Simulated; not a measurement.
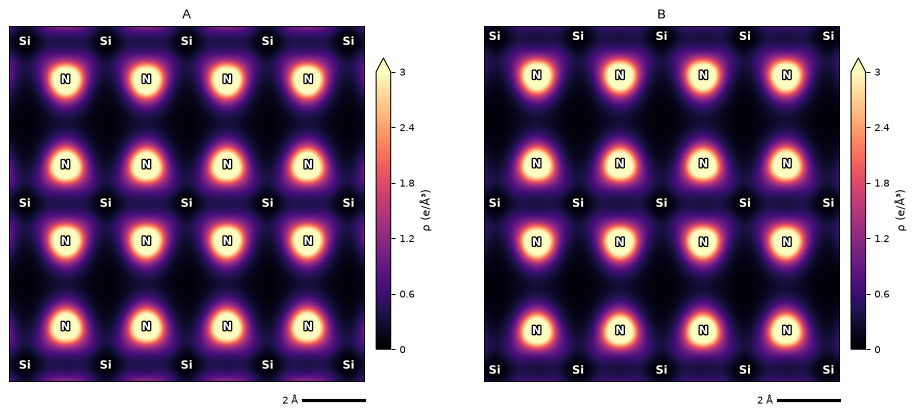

Si3N4. The valence pseudo-density of two cells that differ in size, on the (110) plane of each (indices in the axes of the calculation cell), at one length scale and on one colour scale: B has 8.1 Å³ an atom and A 7.4.

Space group Fd-3m.

These are results of an electronic-structure code, DFT r2SCAN, scalar-relativistic, plane waves, PAW, not measurements.

Core electrons are frozen (PAW), and the valence fields are smoothed inside the atomic spheres.

The larger cell:

```
Si N
1.0
     0.00000    3.83825    3.83825
     3.83825    0.00000    3.83825
     3.83825    3.83825    0.00000
Si N
6 8
Cartesian
  0.9596 0.9596 0.9596
  0.9596 2.8787 2.8787
  2.8787 2.8787 0.9596
  2.8787 0.9596 2.8787
  3.8382 3.8382 3.8382
  5.7574 5.7574 5.7574
  6.7731 6.7731 6.7731
  2.8226 4.8540 4.8540
  4.7417 4.7417 6.7731
  4.8540 2.8226 4.8540
  6.7731 4.7417 4.7417
  2.8226 2.8226 2.8226
  4.7417 6.7731 4.7417
  4.8540 4.8540 2.8226
```

The smaller cell: a = 5.265 Å, b = 5.265 Å, c = 5.265 Å, α = 60.00°, β = 60.00°, γ = 60.00°.

Q: What does the compression do to the bonding and the properties?

A: From the larger cell to the smaller, one Si–N contact goes from 1.86 to 1.81 Å, and the density at its midpoint from 0.88 to 0.96 e/Å³; the pressure goes from 7 to 45 GPa; the Kohn–Sham gap goes from 4.1 eV to 4.5 eV.

Timing: of two timed runs behind this (r2SCAN relaxation; inputs of 14 atoms), the shorter needed 2.7 s of wall time and the longer 3.6 s, on 8 threads of Intel Xeon 6975P-C (Granite Rapids). Launch command: `dft run input.yaml --threads 8 --pin off --max-ram 32768MiB --backend cpu --events-out ev --progress --plain --runs-dir out`. The hosts were shared, and the program was a development build.
